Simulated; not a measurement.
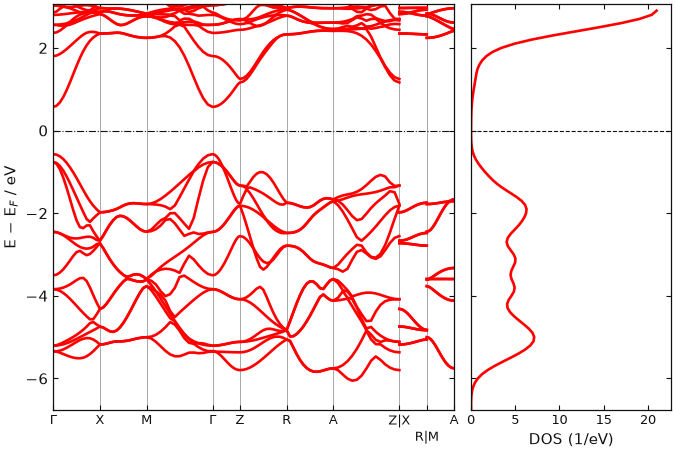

Band structure and density of states. Energies are counted from the Fermi level. The DOS curve is built from the levels of the k mesh with Gaussians 0.55 eV wide, which also blur the band edges; ripples of that width can come from the mesh.

**Which Bravais lattice do the labels of the path belong to?**

A primitive tetragonal lattice: the path Γ–X–M–Γ–Z–R–A–Z|X–R|M–A runs through the special points of its Brillouin zone.

Calculation on ThSO, space group P4/nmm (No. 129), 6 atoms in the cell; a = 3.963 Å, c = 6.746 Å (tetragonal axes).

Computed with an electronic-structure code: BLYP with D3(BJ) dispersion, built-in PAW, no spin polarisation, no spin-orbit coupling, 7×7×4 k mesh, 420 eV cutoff, tetrahedron occupations.

**Read off the fundamental gap and say whether it is direct.**

The bands leave a gap. The gap along this path is 1.14 eV and direct: both edges lie at Γ.

**What are the direct gaps at X, R and A?**

The direct gaps are 4.33 eV at X, 4.08 eV at R and 4.08 eV at A.

**How much do the top valence band and the lowest conduction band disperse along the path?**

The top valence band spans 1.4 eV and the lowest conduction band 1.8 eV.

Spin-orbit coupling is left out, which matters for Th. The PAW data sets were made with another functional. LDA, GGA and most meta-GGA functionals understate gaps.

Timing: the BLYP+D3(BJ) band structure behind this (6 atoms in its input) took 9.1 s (wall time) on 2 threads of Intel Xeon Platinum 8375C (Ice Lake), with a peak memory of 0.58 GiB. Command: `dft run input.yaml --threads 2 --pin off --max-ram 5120MiB --backend cpu --events-out ev --progress --plain --runs-dir out`. The host was shared, so the time is rough. The program was a development build.
